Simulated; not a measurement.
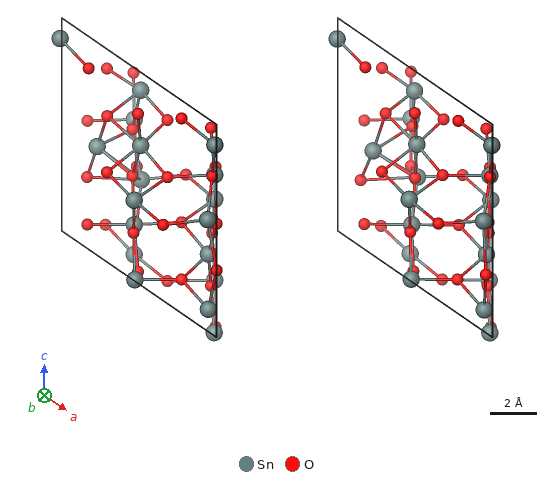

Two geometries of a defect cell of composition Sn17O32 (cell charge +2), drawn at one scale. One is the start of a relaxation, the other its converged end. The picture is a ball-and-stick view of the cell of the calculation (origin shifted), seen along the b axis.

The calculation used DFT PBE, scalar-relativistic, plane waves, PAW. Settings: plane-wave cutoff 420 eV; k-point mesh 2 × 2 × 2; occupations gaussian; smearing width 0.01 eV; mesh shifted by (0.5, 0.5, 0.5); no spin polarisation; atoms relaxed in a fixed cell; force threshold 0.025 eV/Å; at most 45 steps.

### Which one is relaxed?

The left one is the relaxed one. Case: Sn interstitial, charge +2, atoms relaxed at the host's cell. The energy falls by 1.607 eV per cell of the calculation in 5 accepted moves (6 points after the start). The largest force component goes from 1.4 to 0.0059 eV/Å. 1 step only repeated the SCF at the same geometry. The largest moves, 0.36 Å, are those of O atoms. By element the largest moves are O 0.36 Å, Sn 0.26 Å. The cell doesn't change. Near-neighbour distances that change, for instance: O–Sn 2.533 → 2.138 Å, O–Sn 2.227 → 2.003 Å, O–Sn 2.312 → 2.138 Å, O–Sn 2.117 → 2.238 Å. Among the angles between lasting bonds that change: Sn–O–Sn 118.2° → 132.2°, O–Sn–O 95.0° → 81.8°, O–Sn–O 94.3° → 81.8°. Cost: 4 min on 4 threads of Arm Neoverse V2, with other jobs on the host, peak memory 3.1 GiB.

Limits of the set-up: the cell is charged, on a uniform background, and energies carry no finite-size correction.
